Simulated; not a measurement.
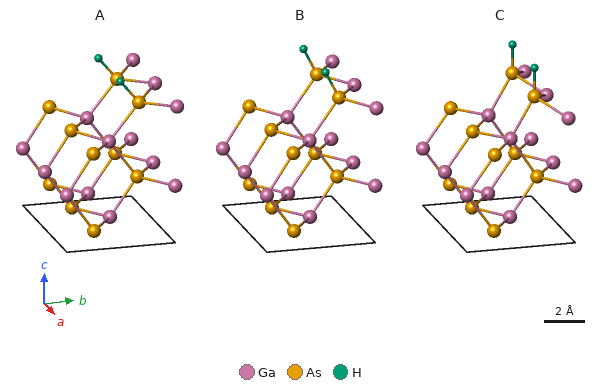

3 geometries from one constrained relaxation of a slab of composition Ga4As4H (cut from the F-43m phase), in shuffled order. A ball-and-stick model of the 2 × 1 repeat of the cell, outlined in the plane, without the vacuum, seen from a free direction.

Case: H put at a top As site. The slab is the (1 1 0) face of GaAs with H on it. 4 atoms are held fixed.

Level of theory: DFT PBEsol, scalar-relativistic, plane waves, PAW. Set-up: plane-wave cutoff 420 eV; k-point mesh 7 × 5 × 1; occupations gaussian; smearing width 0.05 eV; collinear spin; dipole correction; atoms relaxed in a fixed cell; force threshold 0.03 eV/Å; at most 70 steps.

### Put them in the order of the run, from the start to the converged end.

C, B, A. They are steps 0, 4, 10, at +0.605 eV per cell of the calculation, +0.160 eV per cell of the calculation relative to the last. The atom that moves furthest is the H atom (0.98 Å at 48° to the normal (−c side)). Largest moves by element: H 0.98 Å, Ga 0.73 Å, As 0.41 Å. The cell doesn't change. Near-neighbour distances that change, for instance: As–Ga 2.528 → 2.460 Å, As–Ga 2.404 → 2.463 Å, As–Ga 2.459 → 2.487 Å, As–H 1.500 → 1.527 Å. Bond angles that change, for instance: Ga–As–H 149.6° → 101.3°, Ga–As–Ga 91.2° → 116.4°, As–Ga–As 123.4° → 102.1°. After 9 accepted moves (10 points after the start) the energy has fallen by 0.605 eV per cell of the calculation. Largest force component left free by the constraints: 0.88 eV/Å at the start, 0.0073 eV/Å at the end. 1 step only repeated the SCF at the same geometry. The program noted that the starting moments weren't kept.

Limits of the set-up: the periodic images lie only 4.0 Å apart, so the values are limited by the cell's size.

The PBEsol relaxation behind this (9 atoms in its input) needed 6.7 min of wall time on 2 threads of Intel Xeon 6975P-C (Granite Rapids), with a peak memory of 1.5 GiB. Launch command: `dft run input.yaml --threads 2 --pin off --max-ram 5120MiB --backend cpu --events-out ev --progress --plain --runs-dir out`. The host was shared, and the program was a development build.
